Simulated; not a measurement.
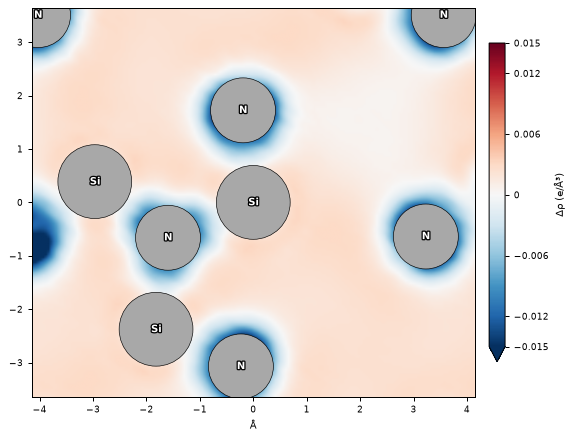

Si3N4. Difference of the valence pseudo-densities of two functionals at the same geometry, on the (001) plane of the calculation cell: PBEsol less PBE.

Both computed with an electronic-structure code (plane waves, PAW), on the same k-point mesh. Grey discs cover the atomic cores.

```cif
data_structure
_symmetry_space_group_name_H-M 'P 1'
_symmetry_Int_Tables_number 1
_cell_length_a 7.5950
_cell_length_b 7.5950
_cell_length_c 2.9023
_cell_angle_alpha 90.000
_cell_angle_beta 90.000
_cell_angle_gamma 120.000
_cell_volume 144.99
loop_
_atom_site_label
_atom_site_type_symbol
_atom_site_fract_x
_atom_site_fract_y
_atom_site_fract_z
_atom_site_occupancy
Si1 Si 0.76732 0.17356 0.32564 1
Si2 Si 0.59376 0.76732 0.82564 1
Si3 Si 0.82644 0.59376 0.32564 1
Si4 Si 0.23268 0.82644 0.82564 1
Si5 Si 0.40624 0.23268 0.32564 1
Si6 Si 0.17356 0.40624 0.82564 1
N1 N 0.02936 0.32975 0.32565 1
N2 N 0.69961 0.02936 0.82565 1
N3 N 0.67025 0.69961 0.32565 1
N4 N 0.97064 0.67025 0.82565 1
N5 N 0.30039 0.97064 0.32565 1
N6 N 0.32975 0.30039 0.82565 1
N7 N 0.33333 0.66667 0.82553 1
N8 N 0.66667 0.33333 0.32553 1
```

**Where does the change of functional move the electrons?**

Against PBE, PBEsol gives less density around N (−0.004 e/Å³ on average at 0.8 Å from the nucleus).

Of two timed runs behind this (inputs of 14 atoms), the shorter took 3.1 s of wall time and the longer 26 s, on 4 threads of Intel Xeon 6975P-C (Granite Rapids). Launch command: `dft run input.yaml --threads 4 --pin off --max-ram 8192MiB --backend cpu --events-out ev --progress --plain --runs-dir out`. The hosts were shared, so the times are rough. The program was a development build.
